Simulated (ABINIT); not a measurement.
Optical-spectrum calculation of HfBe₂ (part 2 of 2)

The same run, continued: HfBe₂ (3 atoms in the cell); Kohn-Sham DFT of a periodic cell, LDA, PseudoDojo NC SR LDA v0.4.1 standard, no spin polarisation (ABINIT 10.8.3); cutoff 1197.3 eV, 12×12×12 k-mesh, cold smearing of 0.1 eV. The structure derives from a Materials Project entry.

Geometry of the input (Å; fractional positions):
```
3.7318  0.0000  0.0000
-1.8659  3.2318  0.0000
0.0000  0.0000  3.0869
Hf 0.0000  0.0000  0.0000
Be 0.6667  0.3333  0.5000
Be 0.3333  0.6667  0.5000
```

What the program printed, continued:
```
--- !ResultsGS
iteration_state: {dtset: 1, }
comment   : Summary of ground state results
lattice_vectors:
- [  7.0519867,   0.0000000,   0.0000000, ]
- [ -3.5259934,   6.1071997,   0.0000000, ]
- [  0.0000000,   0.0000000,   5.8334898, ]
lattice_lengths: [   7.05199,    7.05199,    5.83349, ]
lattice_angles: [ 90.000,  90.000, 120.000, ] # degrees, (23, 13, 12)
lattice_volume:   2.5123610E+02
convergence: {deltae:  1.279E-13, res2:  7.615E-14, residm:  3.503E-04, diffor: null, }
etotal    :  -8.41229932E+01
entropy   :   0.00000000E+00
fermie    :   2.99615571E-01
cartesian_stress_tensor: # hartree/bohr^3
- [  2.16640281E-05,  -1.34025400E-11,   0.00000000E+00, ]
- [ -1.34025400E-11,   2.16640328E-05,   0.00000000E+00, ]
- [  0.00000000E+00,   0.00000000E+00,  -4.79153056E-05, ]
pressure_GPa:   4.4987E-02
xred      :
- [  0.0000E+00,   0.0000E+00,   0.0000E+00, Hf]
- [  6.6667E-01,   3.3333E-01,   5.0000E-01, Be]
- [  3.3333E-01,   6.6667E-01,   5.0000E-01, Be]
cartesian_forces: # hartree/bohr
- [ -0.00000000E+00,   1.88115999E-27,  -0.00000000E+00, ]
- [  4.88739701E-27,  -1.22275399E-26,  -0.00000000E+00, ]
- [ -4.88739701E-27,   1.03463799E-26,  -0.00000000E+00, ]
force_length_stats: {min:   1.88115999E-27, max:   1.31681199E-26, mean:   8.83064313E-27, }
...

 Integrated electronic density in atomic spheres:
 ------------------------------------------------
 Atom  Sphere_radius  Integrated_density
    1        2.00000          8.43221379
    2        2.00000          3.24814016
    3        2.00000          3.24814016
================================================================================

 ----iterations are completed or convergence reached----

 Mean square residual over all n,k,spin=   75.293E-08; max=  35.029E-05
 reduced coordinates (array xred) for    3 atoms
       0.000000000000      0.000000000000      0.000000000000
       0.666666666667      0.333333333333      0.500000000000
       0.333333333333      0.666666666667      0.500000000000
 rms dE/dt=  4.4495E-26; max dE/dt=  1.0340E-25; dE/dt below (all hartree)
    1       0.000000000000      0.000000000000      0.000000000000
    2      -0.000000000000      0.000000000000      0.000000000000
    3       0.000000000000     -0.000000000000      0.000000000000

 cartesian coordinates (angstrom) at end:
    1      0.00000000000000     0.00000000000000     0.00000000000000
    2      1.86587533539467     1.07726362591691     1.54347492896562
    3      0.00000000331504     2.15452725183381     1.54347492896562

 cartesian forces (hartree/bohr) at end:
    1     -0.00000000000000     0.00000000000000    -0.00000000000000
    2      0.00000000000000    -0.00000000000000    -0.00000000000000
    3     -0.00000000000000     0.00000000000000    -0.00000000000000
 frms,max,avg= 5.8487641E-27 1.2227540E-26   0.000E+00  0.000E+00  0.000E+00 h/b

 cartesian forces (eV/Angstrom) at end:
    1     -0.00000000000000     0.00000000000000    -0.00000000000000
    2      0.00000000000000    -0.00000000000000    -0.00000000000000
    3     -0.00000000000000     0.00000000000000    -0.00000000000000
 frms,max,avg= 3.0075554E-25 6.2876538E-25   0.000E+00  0.000E+00  0.000E+00 e/A
 length scales=  7.051986731700  7.051986725600  5.833489795900 bohr
              =  3.731750667474  3.731750664246  3.086949857931 angstroms
 Fermi (or HOMO) energy (hartree) =   0.29962   Average Vxc (hartree)=  -0.43475
 Eigenvalues (hartree) for nkpt= 114  k points:
 kpt#   1, nband= 14, wtk=  0.00116, kpt=  0.0000  0.0000  0.0417 (reduced coord)
  -3.25326   -3.25250   -1.94046   -0.78971   -0.78971   -0.77797    0.00338    0.25741
   0.25741    0.28138    0.45206    0.46451    0.46451    0.53281
      occupation numbers for kpt#   1
   2.00000    2.00000    2.00000    2.00000    2.00000    2.00000    2.00000    2.00000
   2.00000    2.00000    0.00000    0.00000    0.00000    0.00000
 prteigrs : prtvol=0 or 1, do not print more k-points.

--- !EnergyTerms
iteration_state     : {dtset: 1, }
comment             : Components of total free energy in Hartree
kinetic             :  3.18878908586709E+01
hartree             :  1.13507340295519E+01
xc                  : -1.88288146905559E+01
Ewald energy        : -5.14607164864139E+01
psp_core            :  2.18298326314968E+00
local_psp           : -4.51334000025521E+01
non_local_psp       : -1.41216736505319E+01
internal            : -8.41229966786813E+01
'-kT*entropy'       :  3.52050869933646E-06
total_energy        : -8.41229931581726E+01
total_energy_eV     : -2.28910325899505E+03
band_energy         : -1.99672511474944E+01
...

 Cartesian components of stress tensor (hartree/bohr^3)
  sigma(1 1)=  2.16640281E-05  sigma(3 2)=  0.00000000E+00
  sigma(2 2)=  2.16640328E-05  sigma(3 1)=  0.00000000E+00
  sigma(3 3)= -4.79153056E-05  sigma(2 1)= -1.34025400E-11

-Cartesian components of stress tensor (GPa)         [Pressure=  4.4987E-02 GPa]
- sigma(1 1)=  6.37377712E-01  sigma(3 2)=  0.00000000E+00
- sigma(2 2)=  6.37377850E-01  sigma(3 1)=  0.00000000E+00
- sigma(3 3)= -1.40971696E+00  sigma(2 1)= -3.94316341E-07

================================================================================
== DATASET  2 ==================================================================

--- !DatasetInfo
iteration_state: {dtset: 2, }
dimensions: {natom: 3, nkpt: 114, mband: 26, nsppol: 1, nspinor: 1, nspden: 1, mpw: 3530, }
cutoff_energies: {ecut:  44.0, pawecutdg:  -1.0, }
electrons: {nelect:   2.00000000E+01, charge:   0.00000000E+00, occopt:   4.00000000E+00, tsmear:   3.67493000E-03, }
meta: {optdriver: 0, ionmov: 0, optcell: 0, iscf: -3, paral_kgb: 0, }
...

 mkfilename : getden/=0, take file _DEN from output of DATASET   1.

 Exchange-correlation functional for the present dataset will be:
  LDA: Perdew-Wang 92 LSD fit to Ceperley-Alder data - ixc=7
  J.P.Perdew and Y.Wang, PRB 45, 13244 (1992)

 Real(R)+Recip(G) space primitive vectors, cartesian coordinates (Bohr,Bohr^-1):
 R(1)=  7.0519867  0.0000000  0.0000000  G(1)=  0.1418040  0.0818706  0.0000000
 R(2)= -3.5259934  6.1071997  0.0000000  G(2)=  0.0000000  0.1637412  0.0000000
 R(3)=  0.0000000  0.0000000  5.8334898  G(3)=  0.0000000  0.0000000  0.1714240
 Unit cell volume ucvol=  2.5123610E+02 bohr^3
 Angles (23,13,12)=  9.00000000E+01  9.00000000E+01  1.20000000E+02 degrees

 getcut: wavevector=  0.0000  0.0000  0.0000  ngfft=  45  45  36
         ecut(hartree)=     44.000   => boxcut(ratio)=   2.06672
--------------------------------------------------------------------------------

================================================================================

--- !BeginCycle
iteration_state: {dtset: 2, }
solver: {iscf: -3, nstep: 120, nline: 4, wfoptalg: 0, }
tolerances: {tolwfr: 1.00E-12, }
...

     iter   Etot(hartree)      deltaE(h)  residm     vres2
 Non-SCF case, kpt    1 (  0.00000  0.00000  0.04167), residuals and eigenvalues=
  1.20E-13  8.27E-13  6.99E-13  3.24E-13  9.89E-14  4.35E-13  2.27E-13  1.59E-13
  3.83E-14  4.85E-13  3.84E-14  9.02E-13  4.51E-13  1.46E-13  5.63E-14  4.45E-14
  8.74E-13  6.93E-13  5.45E-13  4.56E-13  5.14E-13  4.72E-13  6.62E-11  2.84E-08
  1.77E-04  1.67E-06
 -3.2533E+00 -3.2525E+00 -1.9405E+00 -7.8971E-01 -7.8971E-01 -7.7797E-01
  3.3819E-03  2.5741E-01  2.5741E-01  2.8138E-01  4.5206E-01  4.6451E-01
  4.6451E-01  5.3265E-01  5.3265E-01  5.3418E-01  6.2207E-01  6.2207E-01
  7.3924E-01  7.6676E-01  9.6856E-01  9.6856E-01  9.9602E-01  1.1467E+00
  1.1469E+00  1.1742E+00
 prteigrs : prtvol=0 or 1, do not print more k-points.

--- !ResultsGS
iteration_state: {dtset: 2, }
comment   : Summary of ground state results
lattice_vectors:
- [  7.0519867,   0.0000000,   0.0000000, ]
- [ -3.5259934,   6.1071997,   0.0000000, ]
- [  0.0000000,   0.0000000,   5.8334898, ]
lattice_lengths: [   7.05199,    7.05199,    5.83349, ]
lattice_angles: [ 90.000,  90.000, 120.000, ] # degrees, (23, 13, 12)
lattice_volume:   2.5123610E+02
convergence: {deltae:  0.000E+00, res2:  0.000E+00, residm:  9.968E-13, diffor:  0.000E+00, }
etotal    :  -8.41229932E+01
entropy   :   0.00000000E+00
fermie    :   2.99615572E-01
cartesian_stress_tensor: null
pressure_GPa: null
xred      :
- [  0.0000E+00,   0.0000E+00,   0.0000E+00, Hf]
- [  6.6667E-01,   3.3333E-01,   5.0000E-01, Be]
- [  3.3333E-01,   6.6667E-01,   5.0000E-01, Be]
cartesian_forces: null
force_length_stats: {min: null, max: null, mean: null, }
...

 Integrated electronic density in atomic spheres:
 ------------------------------------------------
 Atom  Sphere_radius  Integrated_density
    1        2.00000          8.43221378
    2        2.00000          3.24814017
    3        2.00000          3.24814017
================================================================================

 ----iterations are completed or convergence reached----

 Mean square residual over all n,k,spin=   39.748E-14; max=  99.682E-14
 reduced coordinates (array xred) for    3 atoms
       0.000000000000      0.000000000000      0.000000000000
       0.666666666667      0.333333333333      0.500000000000
       0.333333333333      0.666666666667      0.500000000000

 cartesian coordinates (angstrom) at end:
    1      0.00000000000000     0.00000000000000     0.00000000000000
    2      1.86587533539467     1.07726362591691     1.54347492896562
    3      0.00000000331504     2.15452725183381     1.54347492896562
 length scales=  7.051986731700  7.051986725600  5.833489795900 bohr
              =  3.731750667474  3.731750664246  3.086949857931 angstroms
 Eigenvalues (hartree) for nkpt= 114  k points:
 kpt#   1, nband= 26, wtk=  0.00116, kpt=  0.0000  0.0000  0.0417 (reduced coord)
  -3.25326   -3.25250   -1.94046   -0.78971   -0.78971   -0.77797    0.00338    0.25741
   0.25741    0.28138    0.45206    0.46451    0.46451    0.53265    0.53265    0.53418
   0.62207    0.62207    0.73924    0.76676    0.96856    0.96856    0.99602    1.14673
   1.14687    1.17424
      occupation numbers for kpt#   1
   2.00000    2.00000    2.00000    2.00000    2.00000    2.00000    2.00000    2.00000
   2.00000    2.00000    0.00000    0.00000    0.00000    0.00000    0.00000    0.00000
   0.00000    0.00000    0.00000    0.00000    0.00000    0.00000    0.00000    0.00000
   0.00000    0.00000
 prteigrs : prtvol=0 or 1, do not print more k-points.

--- !EnergyTerms
iteration_state     : {dtset: 2, }
comment             : Components of total free energy in Hartree
kinetic             :  3.18878906744842E+01
hartree             :  1.13507340295519E+01
xc                  : -1.88288146905559E+01
Ewald energy        : -5.14607164864139E+01
psp_core            :  2.18298326314968E+00
local_psp           : -4.51334000025521E+01
non_local_psp       : -1.41216734111770E+01
internal            : -8.41229966235130E+01
'-kT*entropy'       :  3.52050384906952E-06
total_energy        : -8.41229931030092E+01
...

--- !EnergyTermsDC
iteration_state     : {dtset: 2, }
comment             : '"Double-counting" decomposition of free energy'
band_energy         : -1.99672511374851E+01
Ewald energy        : -5.14607164864139E+01
psp_core            :  2.18298326314968E+00
xc_dc               : -1.48780123183224E+01
internal            : -8.41229966790718E+01
'-kT*entropy'       :  3.52050384906952E-06
total_energy_dc     : -8.41229931585679E+01
...

================================================================================
== DATASET  3 ==================================================================

--- !DatasetInfo
iteration_state: {dtset: 3, }
dimensions: {natom: 3, nkpt: 114, mband: 22, nsppol: 1, nspinor: 1, nspden: 1, mpw: 3530, }
cutoff_energies: {ecut:  44.0, pawecutdg:  -1.0, }
electrons: {nelect:   2.00000000E+01, charge:   0.00000000E+00, occopt:   4.00000000E+00, tsmear:   3.67493000E-03, }
meta: {optdriver: 8, wfk_task: 7, }
...

 mkfilename : getwfk/=0, take file _WFK from output of DATASET   2.

 Exchange-correlation functional for the present dataset will be:
  LDA: Perdew-Wang 92 LSD fit to Ceperley-Alder data - ixc=7
  J.P.Perdew and Y.Wang, PRB 45, 13244 (1992)

--------------------------------------------------------------------------------

 Computation of velocity matrix elements (DDK)

 Parameters extracted from the Abinit header:
    ecut:     44.0
    nkpt:    1728
    mband:   26
    nsppol:  1
    nspinor: 1
    useylm:  0
    inclvkb: 2
    bmin: 1, bmax: 26
    Computing diagonal and off-diagonal matrix elements
    Between band index bmin: 1, bmax: 26

== END DATASET(S) ==============================================================
================================================================================

 -outvars: echo values of variables after computation  --------
            acell      7.0519867317E+00  7.0519867256E+00  5.8334897959E+00 Bohr
           etotal1    -8.4122993158E+01
           etotal2    -8.4122993158E+01
           etotal3     0.0000000000E+00
            fcart1    -0.0000000000E+00  1.8811599862E-27 -0.0000000000E+00
                       4.8873970085E-27 -1.2227539918E-26 -0.0000000000E+00
                      -4.8873970085E-27  1.0346379931E-26 -0.0000000000E+00
            fcart3     0.0000000000E+00  0.0000000000E+00  0.0000000000E+00
                       0.0000000000E+00  0.0000000000E+00  0.0000000000E+00
                       0.0000000000E+00  0.0000000000E+00  0.0000000000E+00
            rprim      1.0000000000E+00  0.0000000000E+00  0.0000000000E+00
                      -4.9999999910E-01  8.6602540430E-01  0.0000000000E+00
                       0.0000000000E+00  0.0000000000E+00  1.0000000000E+00
           strten1     2.1664028102E-05  2.1664032800E-05 -4.7915305566E-05
                       0.0000000000E+00  0.0000000000E+00 -1.3402540011E-11
           strten3     0.0000000000E+00  0.0000000000E+00  0.0000000000E+00
                       0.0000000000E+00  0.0000000000E+00  0.0000000000E+00
           xangst      0.0000000000E+00  0.0000000000E+00  0.0000000000E+00
                       1.8658753354E+00  1.0772636259E+00  1.5434749290E+00
                       3.3150441618E-09  2.1545272518E+00  1.5434749290E+00
             xred      0.0000000000E+00  0.0000000000E+00  0.0000000000E+00
                       6.6666666667E-01  3.3333333333E-01  5.0000000000E-01
                       3.3333333333E-01  6.6666666667E-01  5.0000000000E-01
 Calculation completed.
```

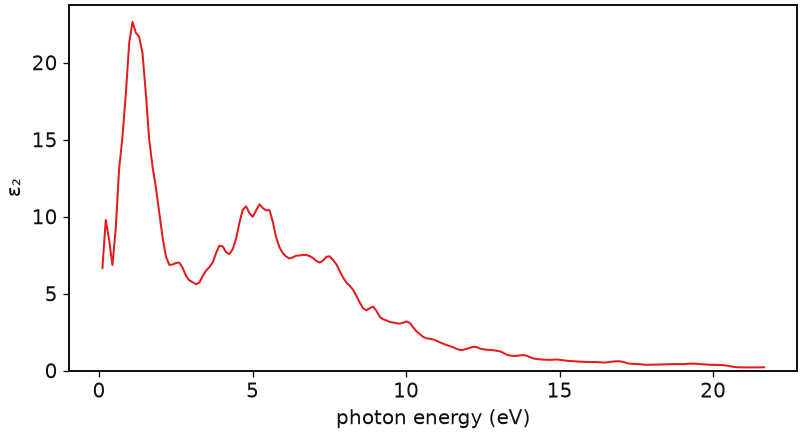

Fig. 1: Imaginary part of the dielectric function (first component that the program prints). The highest peak, 22.6, lies at 1.09 eV.

Summary:

```csv
quantity,value
outcome,converged
space group (tolerance 0.01 Å),P6/mmm (191)
electrons treated,20
free energy,−2289.1033 eV
Fermi energy,8.153 eV
pressure,0.04 GPa
largest force (length of the vector),under 0.001 eV/Å
```

Remarks:

Points of doubt noted for this run: no intraband term. Spin–orbit coupling is left out, which matters for Hf.

Hardware used: one thread of Arm Neoverse V1. The host was shared with other jobs.
